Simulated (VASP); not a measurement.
# A series of single points on N

System: N (P6₃/mmc, 4 atoms in the cell).
Method: Kohn-Sham DFT of a periodic cell, PBE, VASP PAW PBE potentials, recommended, no spin polarisation (VASP 6.6.1).

The 6 runs differ only in the geometry, by an even scaling of the cell at fixed fractional positions. The structure derives from a Materials Project entry.

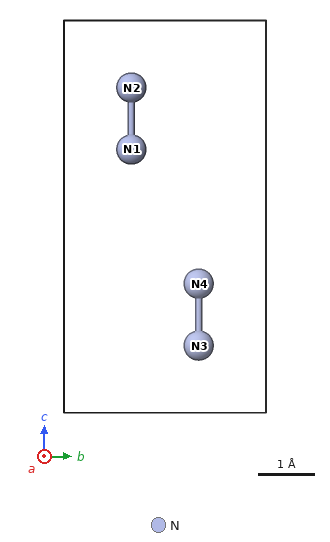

Figure 1. The structure of run 4 (ball-and-stick view of the cell of the calculation, along the a axis; atoms are numbered from 1 in the order of the input).

### INCAR of run 4
```
PREC = Accurate
ENCUT = 520
EDIFF = 1E-7
ISMEAR = -1
SIGMA = 0.05
LREAL = F
LASPH = T
NELM = 60
ALGO = Normal
ISIF = 2
LWAVE = F
LCHARG = F
GGA = PE
NBANDS = 18
```

### KPOINTS of run 4
```
Automatic mesh
0
Gamma
  7 7 4
```

### POSCAR of run 4
```
N
1.0
    4.1948311832      0.0000000000      0.0000000000
   -2.0974155916      3.6328303693      0.0000000000
    0.0000000000      0.0000000000      7.0524022364
N
4
Direct
    0.6666666667      0.3333333333      0.6710699600
    0.6666666667      0.3333333333      0.8289300400
    0.3333333333      0.6666666667      0.1710699600
    0.3333333333      0.6666666667      0.3289300400
```

Command:
```bash
cat potpaw_PBE.64/N/POTCAR > POTCAR
mpirun -np 1 vasp_std > vasp.out
```

Run 5 has the same physical settings and fractional positions; its lattice vectors (Å) are:
```
   4.222071    0.000000    0.000000
  -2.111036    3.656421    0.000000
   0.000000    0.000000    7.098198
```

### Results, with one run withheld

```tsv
run	volume per atom (Å³)	free energy per atom, from the lowest run given (meV)	pressure (GPa)	gap on the mesh (eV)
1	25.288	22.56	4.33	7.12
2	25.814	10.21	2.76	7.08
3	26.341	2.83	1.34	7.04
4	26.868	0.00	0.04	6.99
5	27.395	?	?	?
6	27.922	6.28	−2.21	6.90
```

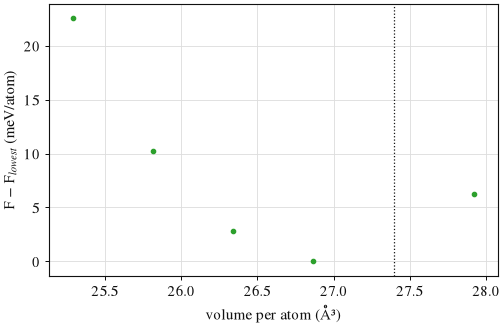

Figure 2. Free energy per atom of the runs given; the dotted line marks run 5.

What should run 5 give?

A cubic polynomial in V^(−2/3) (the Birch–Murnaghan form), fitted to the 5 runs given, misses them by under 0.01 meV per atom. With x = V^(−2/3) − 0.11273 Å⁻², it reads F = 2.1266 + 2902.8 x + 9.6164e+05 x² + 51610 x³ (meV per atom). At run 5 it gives 1.27 meV per atom, and the run itself gives 1.28. The slope of the fit gives a pressure −dF/dV of −0.97 GPa there, and the run prints −1.14 GPa. The two needn't agree exactly: the fit is approximate, and the printed stress carries an error of its own. The fit has its minimum at 26.960 Å³ per atom, where V d²F/dV² gives 62.8 GPa. Cell shape and fractional positions are held, so this is the stiffness under even scaling; the relaxed bulk modulus wasn't computed and can be far lower in a crystal of layers, chains or molecules like this one. The gap on the mesh goes, without turning, from 7.12 eV in run 1 to 6.90 eV in run 6; run 5 has 6.95 eV. These are gaps of this functional on this mesh, which can miss the band edges; they aren't the measured gap.

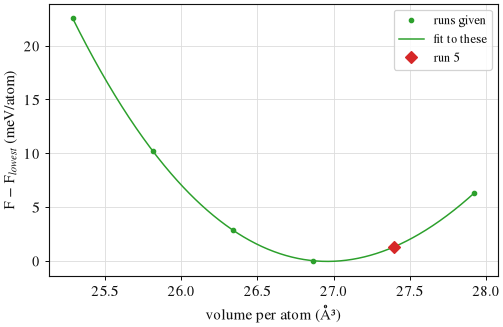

Figure 3. The fit and the withheld run.

### OSZICAR and lines of OUTCAR (run 5)
```
N       E                     dE             d eps       ncg     rms          rms(c)
DAV:   1     0.123772402999E+03    0.12377E+03   -0.89171E+03   864   0.909E+02
DAV:   2    -0.226430893394E+02   -0.14642E+03   -0.14094E+03  1146   0.221E+02
DAV:   3    -0.347419266122E+02   -0.12099E+02   -0.12024E+02   970   0.713E+01
DAV:   4    -0.348592929090E+02   -0.11737E+00   -0.11730E+00   976   0.890E+00
DAV:   5    -0.348603918218E+02   -0.10989E-02   -0.10989E-02   976   0.760E-01    0.109E+01
DAV:   6    -0.336224160513E+02    0.12380E+01   -0.14610E+00   918   0.782E+00    0.626E+00
DAV:   7    -0.333316959392E+02    0.29072E+00   -0.10352E+00  1040   0.660E+00    0.162E+00
DAV:   8    -0.333230214324E+02    0.86745E-02   -0.79654E-02   892   0.200E+00    0.234E-01
DAV:   9    -0.333226900938E+02    0.33134E-03   -0.29426E-03   894   0.370E-01    0.109E-01
DAV:  10    -0.333227061900E+02   -0.16096E-04   -0.23078E-04   876   0.138E-01    0.381E-02
DAV:  11    -0.333227119439E+02   -0.57539E-05   -0.18633E-05   912   0.369E-02    0.561E-03
DAV:  12    -0.333227149279E+02   -0.29839E-05   -0.34712E-06   878   0.151E-02    0.730E-03
DAV:  13    -0.333227139720E+02    0.95589E-06   -0.25367E-07   922   0.440E-03    0.153E-03
DAV:  14    -0.333227137778E+02    0.19414E-06   -0.76138E-08   612   0.195E-03    0.181E-04
DAV:  15    -0.333227137684E+02    0.94269E-08   -0.90241E-09   450   0.802E-04
   1 F= -.33322714E+02 E0= -.33322714E+02  d E =-.115311E-09
[... from OUTCAR:]
  free energy    TOTEN  =       -33.32271377 eV
  energy without entropy =      -33.32271377  energy(sigma->0) =      -33.32271377
 E-fermi :  -5.8442     XC(G=0):  -5.7716     alpha+bet : -3.1716
  free  energy   TOTEN  =       -33.3227137684 eV
  energy  without entropy=      -33.3227137683  energy(sigma->0) =      -33.32271377
```

Wall-clock times with 4 atoms in the input: PBE equation of state (5 runs), 32 to 46 s each; PBE single point, 43 s. They ran on one MPI rank of Intel Xeon Platinum 8488C (Sapphire Rapids). Each time covers all that its run computed. The hosts were shared with other jobs, which can slow a run.
